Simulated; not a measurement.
# Calculations on K2Se and related structures

### Relaxation

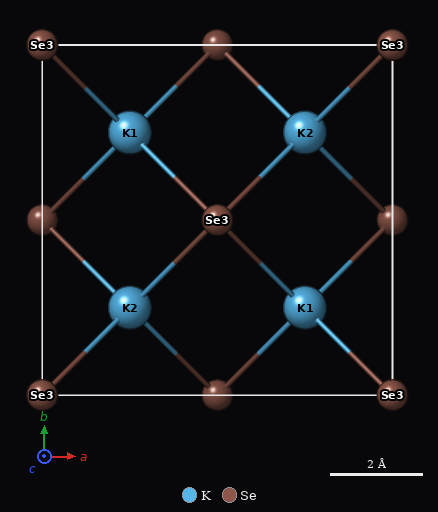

Starting structure of crystalline K2Se (set up in Fm-3m). Style: ball-and-stick. Shown: the conventional cell (4 times the calculation's cell), along the c axis. Lengths and directions refer to the drawn axes.

These are results of DFT PBE, scalar-relativistic, plane waves, PAW, not measurements.

Input
```yaml
crystal:
  lattice:
    - [0.0, 3.838, 3.838]
    - [3.838, 0.0, 3.838]
    - [3.838, 3.838, 0.0]
  atoms:
    - { symbol: K, position: [0.25, 0.25, 0.25] }
    - { symbol: K, position: [0.75, 0.75, 0.75] }
    - { symbol: Se, position: [0.0, 0.0, 0.0] }
basis:
  ecutwfc: 420
kpoints:
  mp_grid: { grid: [6, 6, 6] }
hamiltonian:
  xc: pbe
scf:
  occupations: { method: gaussian, width: 0.02 }
output:
  forces: true
  stress: true
  eigenvalues: true
relax:
  adjacent_minimum: "off"
  f_tol: 0.005
  max_steps: 80
  cell: { stress_tol: 0.05 }
```

Launched with:
```bash
dft run input.yaml --threads 4 --pin off --max-ram 9216MiB --backend cpu --events-out ev --progress --plain --runs-dir out
```

### Predict the outcome.

After 2 accepted moves (3 points after the start) the energy has fallen by 4.4 meV per cell of the calculation. All forces vanish by symmetry, so only the cell relaxes. Pressure: 0.46 GPa at the start and 0.01 GPa at the end. At 1 point the geometry stayed and the basis and grid were re-selected for the new cell (energy shift of less than 0.05 meV per cell of the calculation at most each time). The atoms keep their places relative to the cell (all moves are under 0.005 Å). Cell: a = b = c 7.676 → 7.745 Å (+0.9 %). Volume +2.7 %. Some distances before and after: K1–Se3 3.324 → 3.354 Å. The space group stays Fm-3m (No. 225).

The end point in the same view:

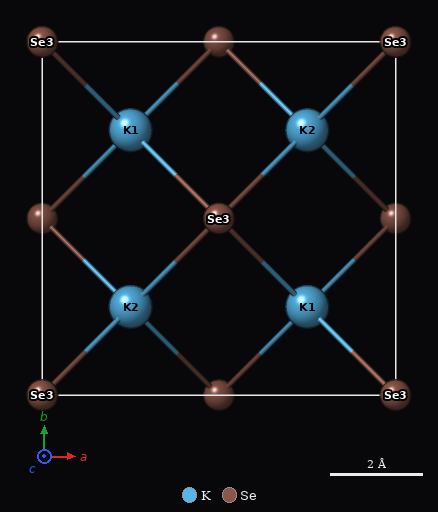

### Relaxation

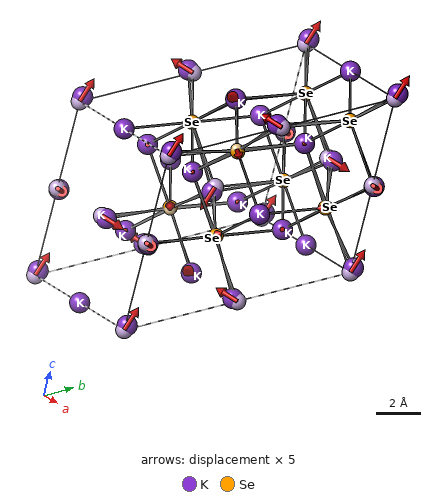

This is a relaxation of a defect cell of composition K15Se8 (cell charge −1). The starting structure is drawn faded, the final one solid; red arrows show the displacements, magnified 5 times.

Style: ball-and-stick. Shown: the cell of the calculation (origin shifted), slightly off an axis.

Case: K vacancy, atoms relaxed.

These are results of an electronic-structure code, DFT PBE, scalar-relativistic, plane waves, PAW, not measurements.

Input file:
```yaml
crystal:
  lattice:
    - [7.744954584, 0.0, -7.744954584]
    - [0.0, 7.744954584, -7.744954584]
    - [7.744954584, 7.744954584, 0.0]
  atoms:
    - { symbol: K, position: [0.375, 0.375, 0.875] }
    - { symbol: K, position: [0.375, 0.875, 0.375] }
    - { symbol: K, position: [0.375, 0.875, 0.875] }
    - { symbol: K, position: [0.875, 0.375, 0.375] }
    - { symbol: K, position: [0.875, 0.375, 0.875] }
    - { symbol: K, position: [0.875, 0.875, 0.375] }
    - { symbol: K, position: [0.875, 0.875, 0.875] }
    - { symbol: K, position: [0.125, 0.125, 0.125] }
    - { symbol: K, position: [0.125, 0.125, 0.625] }
    - { symbol: K, position: [0.125, 0.625, 0.125] }
    - { symbol: K, position: [0.125, 0.625, 0.625] }
    - { symbol: K, position: [0.625, 0.125, 0.125] }
    - { symbol: K, position: [0.625, 0.125, 0.625] }
    - { symbol: K, position: [0.625, 0.625, 0.125] }
    - { symbol: K, position: [0.625, 0.625, 0.625] }
    - { symbol: Se, position: [0.5, 0.0, 0.0] }
    - { symbol: Se, position: [0.5, 0.0, 0.5] }
    - { symbol: Se, position: [0.5, 0.5, 0.0] }
    - { symbol: Se, position: [0.5, 0.5, 0.5] }
    - { symbol: Se, position: [1.0, 0.0, 0.0] }
    - { symbol: Se, position: [1.0, 0.0, 0.5] }
    - { symbol: Se, position: [1.0, 0.5, 0.0] }
    - { symbol: Se, position: [1.0, 0.5, 0.5] }
total_charge: -1
basis:
  ecutwfc: 420
kpoints:
  mp_grid: { grid: [4, 4, 4] }
hamiltonian:
  xc: pbe
scf:
  occupations: { method: gaussian, width: 0.05 }
output:
  forces: true
  stress: true
  eigenvalues: true
  write_density: true
  write_potential: true
  elf: true
  volumetric_format: npy
relax:
  adjacent_minimum: "off"
  f_tol: 0.02
  max_steps: 50
```

Launched with:
```bash
dft run input.yaml --threads 4 --pin off --max-ram 9216MiB --backend cpu --events-out ev --progress --plain --runs-dir out
```

Q: Which element moves most?

A: Potassium: up to 0.25 Å, against 0.12 Å for selenium.

Q: What did the optimiser do to the structure, and how much energy did it gain?

A: Over 3 geometry steps the energy falls by 0.362 eV per cell of the calculation. Largest force component: 0.37 eV/Å at the start, 0.0096 eV/Å at the end. The largest moves, 0.25 Å, are those of K9, K10, K11, K12, K13 and K14. K11 goes along [1 −1 −1]. By element the largest moves are K 0.25 Å, Se 0.12 Å. The cell stays as it was. Some distances before and after: K10–Se20 3.354 → 3.509 Å, K15–Se17 3.354 → 3.238 Å, K10–Se18 3.354 → 3.261 Å, K1–Se18 3.354 → 3.295 Å. Bond angles that change, for instance: Se18–K14–Se19 109.5° → 120.6°, Se16–K14–Se22 109.5° → 103.0°, Se17–K6–Se23 109.5° → 106.7°.

Limits of the set-up: the cell is charged, on a uniform background, and energies carry no finite-size correction.

### Vacancy jump

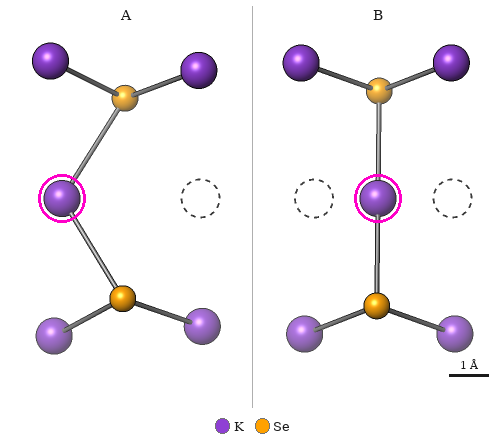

A vacancy jump of potassium in K₂Se (Fm-3m phase), in a cell of charge −1 (on a uniform background) with 23 atoms, whose images lie 11.0 Å apart. One frame is the relaxed vacancy; in the other the neighbouring K atom (ringed) was set half-way along its jump of 3.87 Å and all atoms were relaxed in the symmetry of that start. Dashed circles mark empty sites. The picture is a ball-and-stick view of the slice 3.8 Å thick through the jump, out to 5.1 Å from its middle, seen across the jump.

These are results of DFT PBE, scalar-relativistic, plane waves, PAW, not measurements. Set-up: plane-wave cutoff 420 eV; k-point mesh 4 × 4 × 4; occupations gaussian; smearing width 0.05 eV; no spin polarisation; atoms relaxed in a fixed cell; force threshold 0.02 eV/Å.

Q: What does the half-way point cost?

A: Frame B is the half-way start after relaxation. It lies 0.31 eV above the relaxed vacancy. The atom stays half-way, on the straight line. The symmetry of the start was kept and can hold it there, so for a path with one hump at the middle this is the barrier or an upper bound to it. There it has 2 Se as nearest neighbours, the closest at 3.03 Å. The gap on the mesh is 1.93 eV with the relaxed vacancy and 1.87 eV half-way.

Limits of the set-up: the cell is charged, on a uniform background, and energies carry no finite-size correction.

Wall time of the runs, where recorded: PBE cell relaxation (3 atoms), 3.3 s; PBE relaxation (2 runs, 23 atoms), 2.6 to 4.5 min each. They ran on 4 threads of Intel Xeon Platinum 8259CL (Skylake/Cascade Lake). This isn't a like-for-like benchmark. The hosts were shared with other jobs. The program was a development build.
